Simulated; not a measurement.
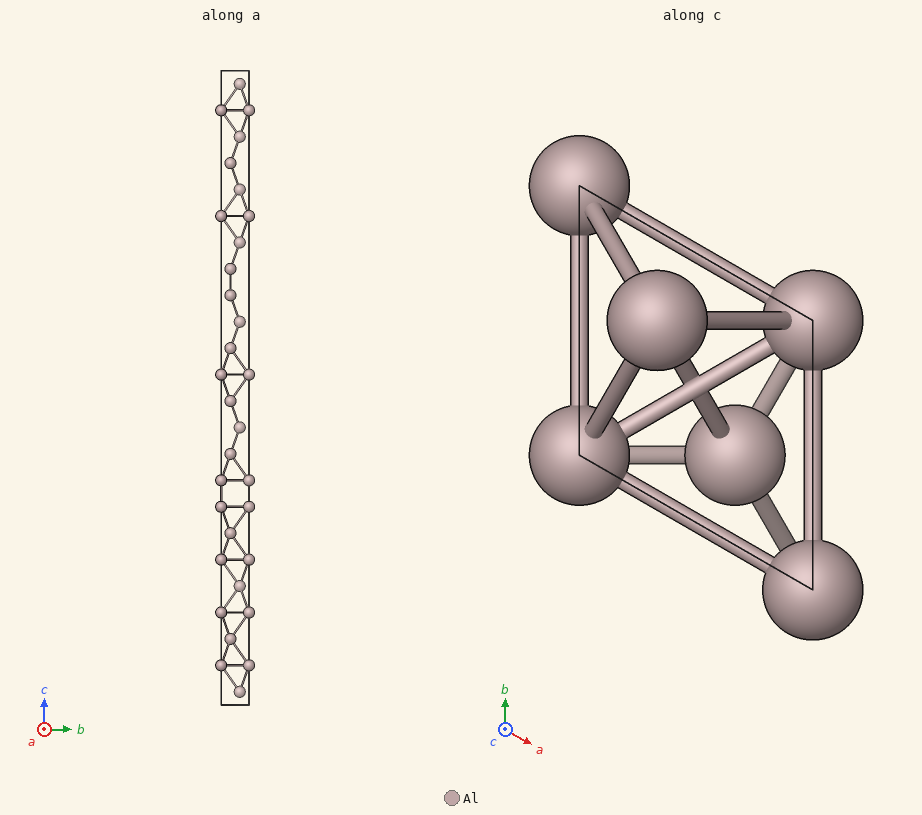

View along the a axis and along the c axis, drawn as a ball-and-stick model. The wireframe shows the conventional unit cell.

Al, space group R3m (No. 160), a = 2.84 Å, b = 2.84 Å, c = 55.93 Å, α = 90.00°, β = 90.00°, γ = 120.00°.

Electronic-structure method: DFT PBEsol, scalar-relativistic, plane waves, PAW. Parameters: a cutoff energy of 420 eV, k-points about 0.13 Å⁻¹ apart, Gaussian smearing of 0.15 eV, no spin polarisation.

Is the electronic structure metallic or gapped?

No gap: in this calculation bands cross the Fermi level.

What pressure does the calculation give for this cell?

The computed pressure is 2.2 GPa (compressed: it would expand). The stress isn't hydrostatic: its largest component is 6.1 GPa in size.

The model was built from a structure listed in the Materials Project. The cell was then strained or its atoms displaced on purpose. It went into a calculation with the program.

At this level of theory the run's own cell isn't at rest (forces up to 2.2 eV/Å), so its distances can differ from those at equilibrium, the more so the softer the solid.

A run of the PBEsol single point behind this (8 atoms in its input) needed 10 s of wall time on 2 threads of AMD EPYC 9R45 (Zen 5), with a peak memory of 0.91 GiB. Launch command: `dft run input.yaml --threads 2 --pin off --max-ram 5120MiB --backend cpu --events-out ev --progress --plain --runs-dir out`. The host was shared, and the program was a development build.
